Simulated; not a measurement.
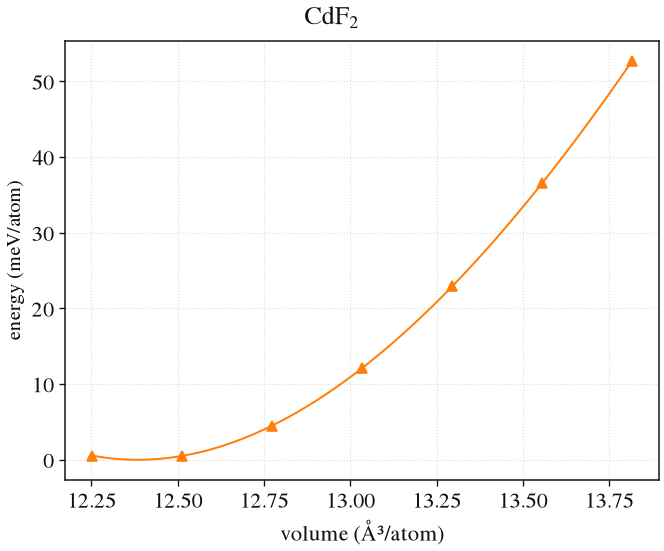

The figure shows the energy against volume for CdF₂, space group Fm-3m (No. 225).

The given structure:
```
Cd F
1.0
     0.00000    2.69400    2.69400
     2.69400    0.00000    2.69400
     2.69400    2.69400    0.00000
Cd F
1 2
Direct
  0.00000 0.00000 0.00000
  0.75000 0.75000 0.75000
  0.25000 0.25000 0.25000
```

Method: plane-wave DFT, no spin polarisation; energies at scaled volumes of the given cell, shape and fractions fixed, counted from the fit's minimum, third-order Birch-Murnaghan fit. Level: LDA.

k mesh 9×9×9; occupations Fermi–Dirac; smearing width 0.05 eV; potentials built-in PAW; wave cutoff 420 eV; density cutoff 1680 eV.

From this curve and the settings, what does the calculation give for the pressure at the same points?

The pressure falls from 1.43 GPa at volume 12.25 Å³/atom to −10.63 GPa at 13.82 Å³/atom, and changes sign near 12.39 Å³/atom.

```
volume (Å³/atom)  pressure (GPa)
           12.25            1.43
           12.51           -1.24
           12.77           -3.61
           13.03           -5.70
           13.30           -7.55
           13.56           -9.19
           13.82          -10.63
```

Timing: the LDA equation of state behind this (3 atoms in its input) took 8.7 s (wall time) on 2 threads of Arm Neoverse V1. The host was shared, and the program was a development build.
